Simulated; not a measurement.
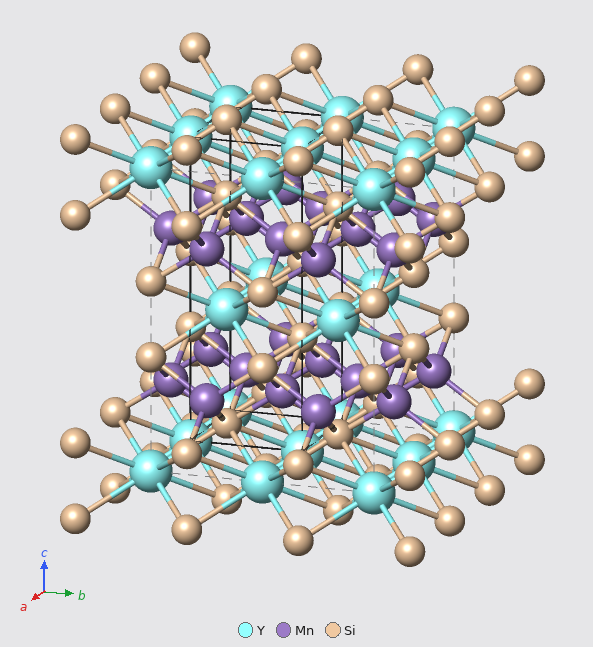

A ball-and-stick picture of a crystal structure, seen slightly off an axis. A block of 2×2×1 cells is shown, with one conventional unit cell in solid outline. Some neighbours outside the box are added.

The structure is one of YMn$_{2}$Si$_{2}$. It belongs to space group I4/mmm (No. 139) and has a body-centred tetragonal lattice. The prototype is ThCr₂Si₂ type. One cell contains 2 Y, 4 Mn, 4 Si, 10 atoms in all.

Starting structure: a structure as deposited in the Crystallography Open Database. Earlier steps of the study may have refined or changed the cell and positions. It went into a calculation with the program.

Timing: the PBE single point behind this (5 atoms in its input) took 18 s of wall time on one thread of Arm Neoverse V1, with a peak memory of 0.45 GiB. The host was shared with other jobs. The program was a development build.
